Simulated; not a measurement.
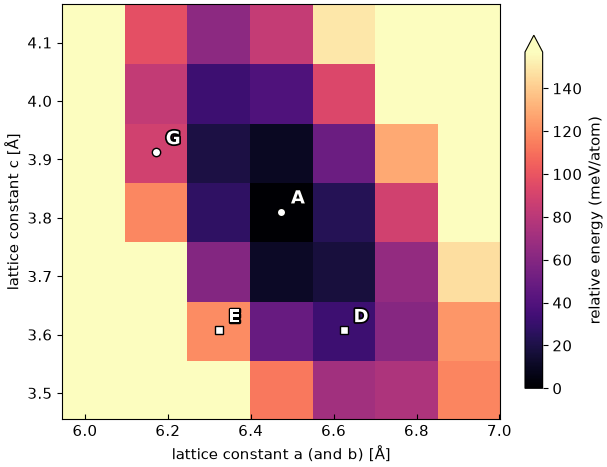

ZrPRu (P-62m, No. 189; 9 atoms in the cell). The energy is mapped over the lattice constants a and c of the conventional cell. Coordinates scanned: (1) lattice constant a (and b); (2) lattice constant c. Nothing is relaxed (fractional coordinates fixed). The scan uses a 7 × 7 grid. Points are written as (first, second). Energies: meV/atom, counted from the lowest grid point. Method: DFT PBE, scalar-relativistic, plane waves, PAW. Settings: cutoff 420 eV, k-mesh 9×9×10 in the order of the run's cell vectors, gaussian smearing 0.15 eV, no spin polarisation.

Drawn: one coloured cell a grid point, one colour for all values above the top of the scale, lettered points.

> What kind of point is each of A, E, G: minimum, saddle, maximum or slope?

A: minimum; E: on a slope; G: on a slope. (In these two coordinates alone; a stationary point may lie a little off the grid point.)

> Rank the lettered points by energy, lowest first.

A (0 meV/atom), D (32 meV/atom), G (88 meV/atom), E (119 meV/atom).

The run behind this (9 atoms in its input) needed 12 min on 4 threads of Arm Neoverse V2. The command was `dft run input.yaml --threads 4 --pin off --max-ram 8192MiB --backend cpu --events-out ev --progress --plain --runs-dir out`. The host was shared, so the time is rough. The program was a development build.
